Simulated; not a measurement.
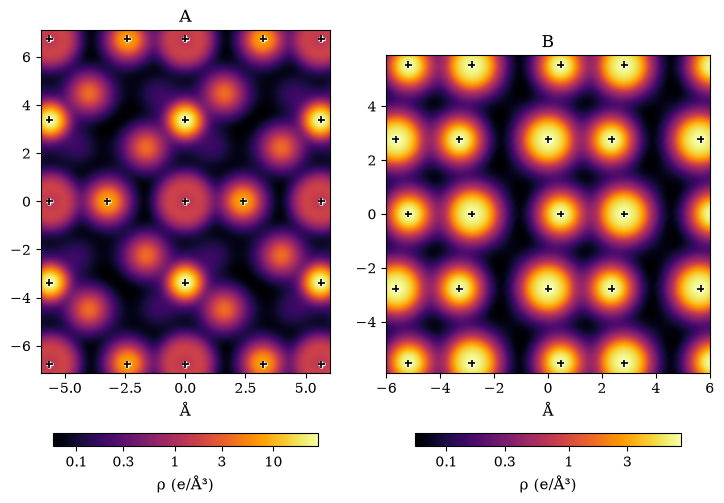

The valence electron density of 2 systems, each on a plane through atoms (crosses mark nuclei in the plane).

Method: DFT PBE+U, scalar-relativistic, plane waves, PAW.

System 1: MnBiO$_{3}$, the (011̄) plane of the calculation cell. Space group R-3c; Hubbard U of 3.9 eV on Mn d only; spin-polarised.

System 2: LaMnO$_{3}$, the (010) plane of the conventional cell. Space group R-3c; Hubbard U of 3.9 eV on Mn d only; spin-polarised.

Match each panel to its system.

Answer. Panel A is system 2, LaMnO$_{3}$: the plane holds La, Mn and O. La–O (2.41 Å): ρ is about 0.47 e/Å³ halfway. Panel B is system 1, MnBiO$_{3}$: the plane holds Bi and O. Bi–O (2.36 Å): ρ is about 0.46 e/Å³ halfway.

Wall times: PBE+U single point (20 atoms), 39 s; PBE+U cell relaxation (10 atoms), 2.3 min. They ran on 8 threads of Arm Neoverse V2. Each time covers all that its run computed. The hosts were shared, and the program was a development build.
